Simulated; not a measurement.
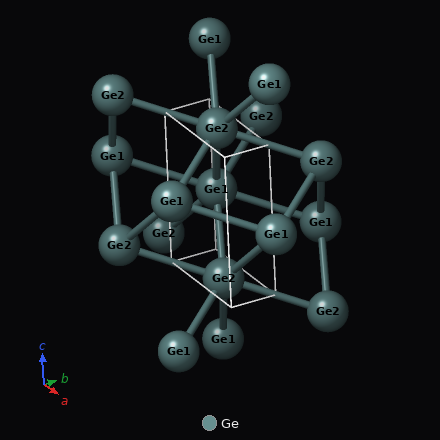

The system is Ge (I4_1/amd, No. 141; 2 atoms in the cell); the picture shows the reference structure. 
- The cell is strained homogeneously, by one strain along x and y and another along z, with fractional coordinates fixed (x along [1 0 0], z along [0 0 1] of the conventional cell).
- The first coordinate is: strain along x and y; the second: strain along z.
- The grid has 5 × 5 points.
- Points are written as (first, second).
- Energies: meV/atom, counted from the unstrained cell.
- The reference cell is the one listed in the database, not relaxed at this level.
- The calculation used DFT PBEsol, scalar-relativistic, plane waves, PAW. Settings: cutoff 420 eV, k-mesh 20×20×20, gaussian smearing 0.15 eV, no spin polarisation.

Its coordinates:

```yaml
crystal:
  lattice:
    - [-2.57449, 2.57449, 1.39741]
    - [2.57449, -2.57449, 1.39741]
    - [2.57449, 2.57449, -1.39741]
  atoms:
    - { symbol: Ge, position: [0.25000, 0.75000, 0.50000] }
    - { symbol: Ge, position: [0.50000, 0.50000, 0.00000] }
```

Range: strain along x and y from −3.0 to 3.0 %; strain along z from −3.0 to 3.0 %.

**Predict the map.**

The lowest grid point is at (−1.5 %, 1.5 %), −0.1 meV/atom from the unstrained cell. The bottom of the well lies between grid points, at about (−0.8 %, 0.7 %), about 0.83 meV/atom lower on the interpolated surface. It is the only kind of minimum in the scanned range. The highest grid point, (3.0 %, 3.0 %), lies 39.7 meV/atom above the lowest. Round the minimum the valley is somewhat tilted: raising strain along x and y shifts the best value of strain along z downwards (coupling k₁₂/√(k₁₁k₂₂) about 0.5).

```csv
"strain along z ↓, strain along x and y →",−3.0,−1.5,0.0,1.5,3.0
3.0,7.9,1.6,5.9,19.1,39.6
1.5,8.8,−0.1,1.6,12.2,30.2
0.0,12.9,1.1,0.0,7.8,23.6
−1.5,20.5,5.7,1.5,6.6,20.3
−3.0,32.4,14.0,6.6,9.3,20.8
```

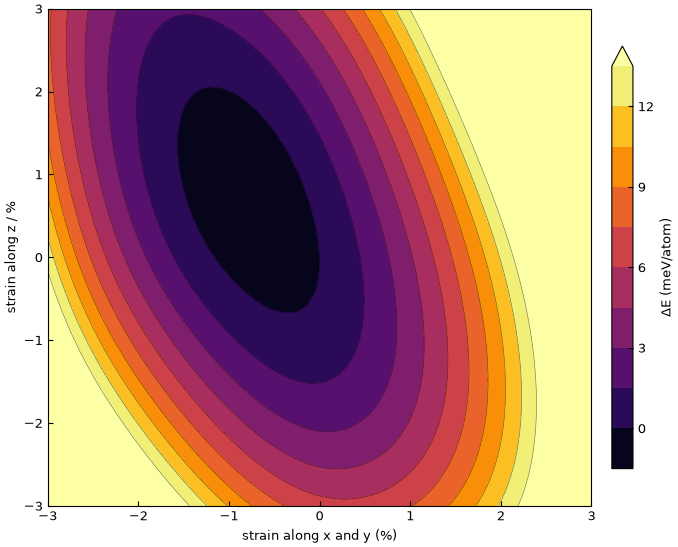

In the figure: filled contours, one colour for all values above the top of the scale. Between grid points the surface is interpolated.
